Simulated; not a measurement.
```xyz
6
Lattice="3.1208 0.0000 0.0000 0.0000 3.1208 0.0000 0.0000 0.0000 8.4436" Properties=species:S:1:pos:R:3 pbc="T T T"
Al    0.0000    0.0000    5.5660
Al    1.5604    1.5604    1.3442
Al    0.0000    0.0000    2.8776
Al    1.5604    1.5604    7.0994
Ru    0.0000    0.0000    0.0000
Ru    1.5604    1.5604    4.2218
```

Space group I4/mmm; a cell that goes back to a database of computed crystals (as listed there, or changed since), not necessarily the ambient phase; computed pressure about 4 GPa in this cell; computed without spin polarisation.

Method: DFT PBE, scalar-relativistic, plane waves, PAW.

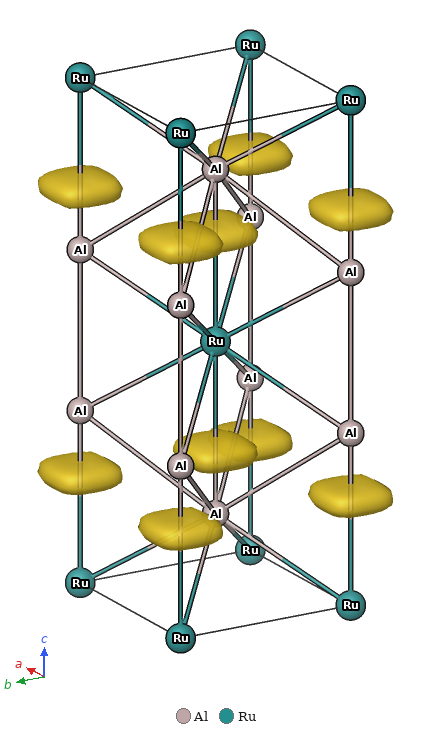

Al₂Ru. Isosurface of the electron localisation function at 0.65 (yellow), seen at an oblique angle. Core shells and regions of very low density are left out. Sticks mark near contacts.

In a PAW calculation such maps are meaningful between the atoms, not at the nuclei.

> Describe the localisation domains.

The ELF exceeds this value in four lobes of the valence shell of Al pointing towards Ru (polar bonds), counted in one cell of 6 atoms. Regions shared between cells count once. Along the contacts the grid gives the following. Al–Ru (2.58 Å): the ELF is about 0.40 at the midpoint. Al–Al (2.69 Å): the ELF reaches about 0.55 near the midpoint.

Time and hardware: a run of the PBE single point behind this (3 atoms in its input) took 20 s of wall time on one thread of Intel Xeon at 2.7 GHz, with a peak memory of 0.55 GiB. The command was `dft run input.yaml --threads 1 --pin off --max-ram 2560MiB --backend cpu --events-out ev --progress --plain --runs-dir out`. The host was shared, and the program was a development build.
